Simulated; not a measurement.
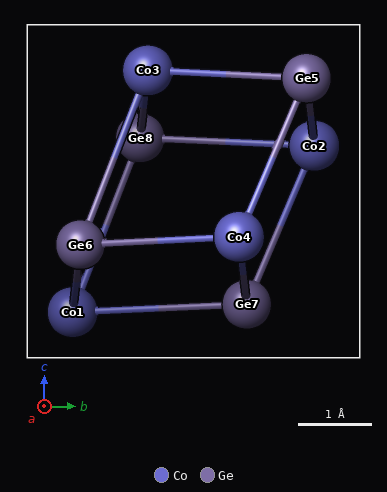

Fig. 1: The structure (ball-and-stick view of the cell of the calculation, along the a axis; atoms are numbered from 1 in the order of the input).

## What a change does: single-point calculation on CoGe

System: CoGe (P2₁3, 8 atoms in the cell).
Method of run A: DFT PBE, scalar-relativistic, plane waves, PAW, no spin polarisation.

The structure derives from a Materials Project entry. Text and figures count atoms from 1; the logs count them from 0 in places.

The input, run A:
```yaml
crystal:
  lattice:
    - [4.57947466, 0.0, 0.0]
    - [0.0, 4.57947466, 0.0]
    - [0.0, 0.0, 4.57947466]
  atoms:
    - { symbol: Co, position: [0.13683062, 0.13683062, 0.13683062] }
    - { symbol: Co, position: [0.36316938, 0.86316938, 0.63683062] }
    - { symbol: Co, position: [0.63683062, 0.36316938, 0.86316938] }
    - { symbol: Co, position: [0.86316938, 0.63683062, 0.36316938] }
    - { symbol: Ge, position: [0.83980821, 0.83980821, 0.83980821] }
    - { symbol: Ge, position: [0.66019179, 0.16019179, 0.33980821] }
    - { symbol: Ge, position: [0.33980821, 0.66019179, 0.16019179] }
    - { symbol: Ge, position: [0.16019179, 0.33980821, 0.66019179] }
basis:
  ecutwfc: 420
kpoints:
  mp_grid: { grid: [8, 8, 8] }
hamiltonian:
  xc: pbe
scf:
  occupations: { method: gaussian, width: 0.1 }
output:
  forces: true
  stress: true
  eigenvalues: true
  populations: true
```

Launched with:
```bash
dft run input.yaml --threads 2 --pin off --max-ram 5120MiB --backend cpu --events-out ev --progress --plain --runs-dir out
```

Hardware: 2 threads of Arm Neoverse V2, 24 GiB of memory available, shared host.

Output, shortened to warnings, some set-up lines, iterations and results (run A):
```
Basis set: ecut = 420 eV, 1863 PW (Γ), exchange–correlation on 64×64×64 points (8 copies of the dense FFT grid, shifted against one another)
Symmetry: 12 space group operations
k-points: 45 of 512 (time reversal used)
Initial density: superposition of atomic densities (neutral atoms: chi_scale 0, normalization atom), corrected by the library's trained network
[...]
SCF iter   1: F=—  HF=-37686.021182 eV  |F-HF|=—  |Δ(HF+E_count)|=         —  Δρ=7.71e-3  dr2=1.16e-2  ethr=1.77e-3  ⟨swp⟩=5.5  Hψ=11057  notcnv=0  defer=66
SCF iter   2: F=—  HF=-37686.017442 eV  |F-HF|=—  |Δ(HF+E_count)|=   3.74e-3  Δρ=3.07e-3  dr2=2.18e-3  ethr=9.34e-6  ⟨swp⟩=2.0  Hψ=4825  notcnv=0  defer=66
SCF iter   3: F=—  HF=-37686.017224 eV  |F-HF|=—  |Δ(HF+E_count)|=   2.18e-4  Δρ=7.17e-4  dr2=2.59e-4  ethr=1.76e-6  ⟨swp⟩=2.5  Hψ=5436  notcnv=0  defer=66
SCF iter   4: F=—  HF=-37686.017260 eV  |F-HF|=—  |Δ(HF+E_count)|=   3.53e-5  Δρ=1.95e-4  dr2=2.28e-5  ethr=2.09e-7  ⟨swp⟩=2.1  Hψ=4772  notcnv=0  defer=66
SCF iter   5: F=—  HF=-37686.017474 eV  |F-HF|=—  |Δ(HF+E_count)|=   2.14e-4  Δρ=6.87e-5  dr2=5.36e-6  ethr=1.84e-8  ⟨swp⟩=2.1  Hψ=4809  notcnv=0  defer=66
SCF iter   6: F=—  HF=-37686.017473 eV  |F-HF|=—  |Δ(HF+E_count)|=   1.02e-6  Δρ=2.87e-5  dr2=7.73e-7  ethr=4.32e-9  ⟨swp⟩=2.0  Hψ=5210  notcnv=0  defer=66
SCF iter   7: F=-37686.017472 eV  HF=-37686.017473 eV  |F-HF|=1.70e-8  |Δ(HF+E_count)|=   1.23e-7  Δρ=9.71e-6  dr2=5.43e-8  ethr=8.06e-11  ⟨swp⟩=7.7  Hψ=15080  notcnv=0
SCF 1 converged in 7 iterations: F = -37686.017472 eV  dr2 = 5.43e-8
SCF converged after 7 iterations
Free energy (F): -37686.017472 eV
Harris-Foulkes:  -37686.017473 eV  (|F-HF|=1.70e-8)
Internal energy: -37686.007503 eV  (E = F + TS)
E sigma→0 (E₀):  -37686.012488 eV
Entropy (-TS):   -0.009969 eV (-1.246 meV/atom)
Fermi energy:    17.851608 eV
--- Per-component energies (eV) ---
  E_band       = -1115.178165
  E_kinetic    = 2282.214127
  E_local      = -19305.321910  (includes V_loc(G=0)·N_el)
  E_nonlocal   = 3515.567723
  E_hartree    = 8360.085497
  E_xc         = -945.321175
  E_vxc        = -1089.341044  (∫ρ·V_xc dr)
  E_paw        = -14158.607527  (= ΣΔE_a)
  E_vpaw       = -3238.484406  (= ΣTr[D̂ρ^β])
  E_aug_tail   = 0.001180  (compensation charges beyond the density's cutoff)
  E_ewald      = -17434.625417
  E_smearing   = -0.009969  (= −TS)
  E_closure    = 0.000000  (closes the sum)
  Σ components = -37686.017472   (vs F -37686.017472, Δ=0.00e0)
--- Forces (eV/Å), atoms counted from 1 ---
  atom   1  Co     0.05581965     0.05581965     0.05581965
  atom   2  Co    -0.05581965    -0.05581965     0.05581965
  atom   3  Co     0.05581965    -0.05581965    -0.05581965
  atom   4  Co    -0.05581965     0.05581965    -0.05581965
  atom   5  Ge     0.02058714     0.02058714     0.02058714
  atom   6  Ge    -0.02058714    -0.02058714     0.02058714
  atom   7  Ge     0.02058714    -0.02058714    -0.02058714
  atom   8  Ge    -0.02058714     0.02058714    -0.02058714
  max |Σ_I F_I| component: 1.04e-16 eV/Å
--- Stress (GPa, compression-positive) ---
        6.793259      -0.000000       0.000000
       -0.000000       6.793259       0.000000
        0.000000       0.000000       6.793259
  P = ⅓ Tr σ = 6.7933 GPa (67.933 kbar)
--- Löwdin populations: 8 sites ---
  site symbol       q [e]
     0     Co     16.5904
     1     Co     16.5904
     2     Co     16.5904
     3     Co     16.5904
     4     Ge     14.2167
     5     Ge     14.2167
     6     Ge     14.2167
     7     Ge     14.2167
  spilling = 0.006222 (of n_electrons = 124.000000)
```

For run B the input was changed thus:
```diff
-    - { symbol: Co, position: [0.13683062, 0.13683062, 0.13683062] }
-    - { symbol: Co, position: [0.36316938, 0.86316938, 0.63683062] }
-    - { symbol: Co, position: [0.63683062, 0.36316938, 0.86316938] }
-    - { symbol: Co, position: [0.86316938, 0.63683062, 0.36316938] }
-    - { symbol: Ge, position: [0.83980821, 0.83980821, 0.83980821] }
-    - { symbol: Ge, position: [0.66019179, 0.16019179, 0.33980821] }
-    - { symbol: Ge, position: [0.33980821, 0.66019179, 0.16019179] }
-    - { symbol: Ge, position: [0.16019179, 0.33980821, 0.66019179] }
+    - { symbol: Co, position: [0.1391759015, 0.1391759015, 0.1391759015] }
+    - { symbol: Co, position: [0.3608240985, 0.8608240985, 0.6391759015] }
+    - { symbol: Co, position: [0.6391759015, 0.3608240985, 0.8608240985] }
+    - { symbol: Co, position: [0.8608240985, 0.6391759015, 0.3608240985] }
+    - { symbol: Ge, position: [0.8402630032, 0.8402630032, 0.8402630032] }
+    - { symbol: Ge, position: [0.6597369968, 0.1597369968, 0.3402630032] }
+    - { symbol: Ge, position: [0.3402630032, 0.6597369968, 0.1597369968] }
+    - { symbol: Ge, position: [0.1597369968, 0.3402630032, 0.6597369968] }
+  mixing: { preconditioner: kerker }
-  populations: true
```

Predict how the results change.

With the same functional and potentials, run B lies 0.47 meV per atom lower. The pressure goes from 6.79 to 6.32 GPa. The largest force goes from 0.097 to 0.012 eV/Å. The SCF takes 9 iterations against 7.

Output, shortened to warnings, some set-up lines, iterations and results (run B):
```
Basis set: ecut = 420 eV, 1863 PW (Γ), exchange–correlation on 64×64×64 points (8 copies of the dense FFT grid, shifted against one another)
Symmetry: 12 space group operations
k-points: 45 of 512 (time reversal used)
Initial density: superposition of atomic densities (neutral atoms: chi_scale 0, normalization atom), corrected by the library's trained network
[...]
SCF iter   1: F=—  HF=-37686.024744 eV  |F-HF|=—  |Δ(HF+E_count)|=         —  Δρ=7.64e-3  dr2=1.13e-2  ethr=1.77e-3  ⟨swp⟩=5.5  Hψ=11027  notcnv=0  defer=66
SCF iter   2: F=—  HF=-37686.021169 eV  |F-HF|=—  |Δ(HF+E_count)|=   3.57e-3  Δρ=3.03e-3  dr2=2.26e-3  ethr=9.09e-6  ⟨swp⟩=2.0  Hψ=4864  notcnv=0  defer=66
SCF iter   3: F=—  HF=-37686.021033 eV  |F-HF|=—  |Δ(HF+E_count)|=   1.37e-4  Δρ=1.33e-3  dr2=7.75e-4  ethr=1.82e-6  ⟨swp⟩=2.0  Hψ=3948  notcnv=0  defer=66
SCF iter   4: F=—  HF=-37686.021022 eV  |F-HF|=—  |Δ(HF+E_count)|=   1.04e-5  Δρ=8.27e-4  dr2=4.66e-4  ethr=6.25e-7  ⟨swp⟩=2.0  Hψ=4041  notcnv=0  defer=66
SCF iter   5: F=—  HF=-37686.020988 eV  |F-HF|=—  |Δ(HF+E_count)|=   3.42e-5  Δρ=3.13e-4  dr2=6.58e-5  ethr=3.76e-7  ⟨swp⟩=1.4  Hψ=3230  notcnv=0  defer=66
SCF iter   6: F=—  HF=-37686.021267 eV  |F-HF|=—  |Δ(HF+E_count)|=   2.79e-4  Δρ=7.46e-5  dr2=4.61e-6  ethr=5.30e-8  ⟨swp⟩=3.0  Hψ=5693  notcnv=0  defer=66
SCF iter   7: F=—  HF=-37686.021267 eV  |F-HF|=—  |Δ(HF+E_count)|=   1.59e-7  Δρ=2.81e-5  dr2=5.64e-7  ethr=3.72e-9  ⟨swp⟩=2.0  Hψ=3741  notcnv=0  defer=66
SCF iter   8: F=—  HF=-37686.021267 eV  |F-HF|=—  |Δ(HF+E_count)|=   7.48e-8  Δρ=1.62e-5  dr2=1.84e-7  ethr=4.55e-10  ⟨swp⟩=2.0  Hψ=4031  notcnv=0  defer=66
SCF iter   9: F=-37686.021267 eV  HF=-37686.021267 eV  |F-HF|=1.07e-8  |Δ(HF+E_count)|=   1.67e-8  Δρ=3.66e-6  dr2=9.93e-9  ethr=8.06e-11  ⟨swp⟩=8.0  Hψ=11669  notcnv=0
SCF 1 converged in 9 iterations: F = -37686.021267 eV  dr2 = 9.93e-9
SCF converged after 9 iterations
Free energy (F): -37686.021267 eV
Harris-Foulkes:  -37686.021267 eV  (|F-HF|=1.07e-8)
Internal energy: -37686.011334 eV  (E = F + TS)
E sigma→0 (E₀):  -37686.016301 eV
Entropy (-TS):   -0.009932 eV (-1.242 meV/atom)
Fermi energy:    17.849346 eV
--- Per-component energies (eV) ---
  E_band       = -1114.873010
  E_kinetic    = 2281.899153
  E_local      = -19289.264822  (includes V_loc(G=0)·N_el)
  E_nonlocal   = 3515.546455
  E_hartree    = 8352.347968
  E_xc         = -945.179306
  E_vxc        = -1089.161575  (∫ρ·V_xc dr)
  E_paw        = -14158.659327  (= ΣΔE_a)
  E_vpaw       = -3238.576077  (= ΣTr[D̂ρ^β])
  E_aug_tail   = 0.001191  (compensation charges beyond the density's cutoff)
  E_ewald      = -17442.702647
  E_smearing   = -0.009932  (= −TS)
  E_closure    = 0.000000  (closes the sum)
  Σ components = -37686.021267   (vs F -37686.021267, Δ=0.00e0)
--- Forces (eV/Å), atoms counted from 1 ---
  atom   1  Co    -0.00220759    -0.00220759    -0.00220759
  atom   2  Co     0.00220759     0.00220759    -0.00220759
  atom   3  Co    -0.00220759     0.00220759     0.00220759
  atom   4  Co     0.00220759    -0.00220759     0.00220759
  atom   5  Ge     0.00718567     0.00718567     0.00718567
  atom   6  Ge    -0.00718567    -0.00718567     0.00718567
  atom   7  Ge     0.00718567    -0.00718567    -0.00718567
  atom   8  Ge    -0.00718567     0.00718567    -0.00718567
  max |Σ_I F_I| component: 1.33e-16 eV/Å
--- Stress (GPa, compression-positive) ---
        6.322029      -0.000000       0.000000
       -0.000000       6.322029       0.000000
        0.000000       0.000000       6.322029
  P = ⅓ Tr σ = 6.3220 GPa (63.220 kbar)
```

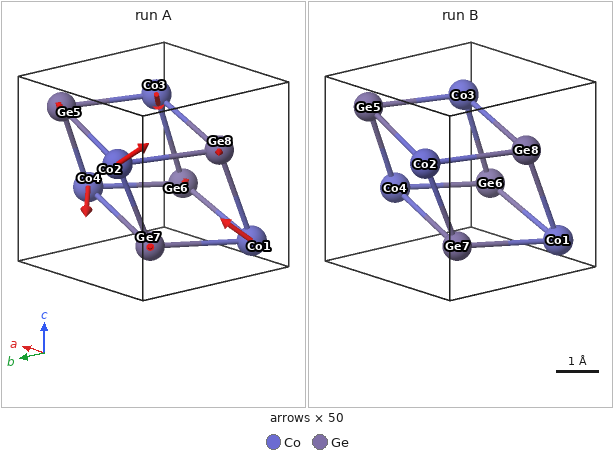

Fig. 2: The two input geometries at one scale (ball-and-stick view of the cell of the calculation, seen at an oblique angle). The red arrows on the first give the shifts of the atoms relative to the cell, with their mean removed, magnified 50 times. The largest moves, 0.019 Å, are those of Co1, Co2, Co3 and Co4. Largest moves by element: Co 0.019 Å, Ge 0.004 Å. (The mean shift of all atoms is removed.) The lattice vectors keep their values. Among the contacts that change: Co1–Ge6 2.573 → 2.557 Å, Co1–Ge5 2.356 → 2.371 Å.

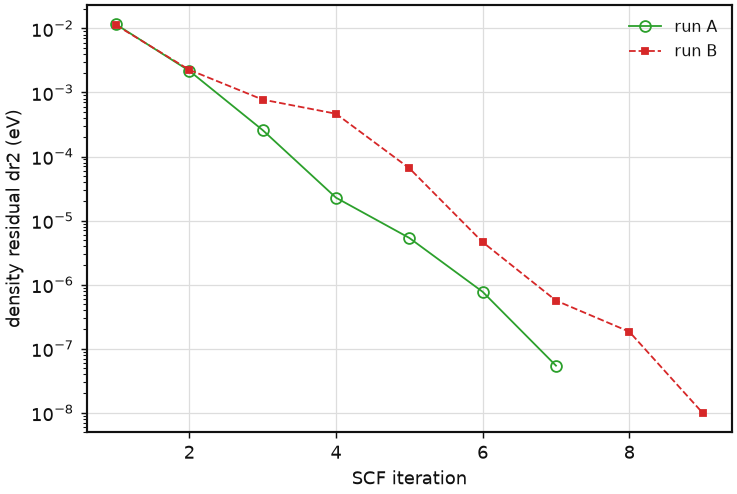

Fig. 3: Convergence of the two runs: density residual dr2 against the SCF iteration. Run A takes 7 iterations in all, and run B takes 9.

The two runs side by side:

| quantity | run A | run B |
| --- | --- | --- |
| outcome | converged | converged |
| free energy per atom (eV) | −4710.7522 | −4710.7527 |
| energy per atom, smearing taken to zero (eV) | −4710.7516 | −4710.7520 |
| gap on the mesh (eV) | 0.00 | 0.00 |
| pressure (GPa) | 6.79 | 6.32 |
| largest force (eV/Å) | 0.097 | 0.012 |
| SCF iterations | 7 | 9 |
| irreducible k-points | 45 | 45 |
| plane waves at Γ | 1863 | 1863 |
| wall time (shared host) | 17 s | 14 s |

For both runs: The run has no spin polarisation, so a magnetic state may lie lower. For run A: The cell is under a pressure of 6.8 GPa at this level, so it is not at its volume of zero pressure. For run B: The cell is under a pressure of 6.3 GPa at this level, so it is not at its volume of zero pressure.
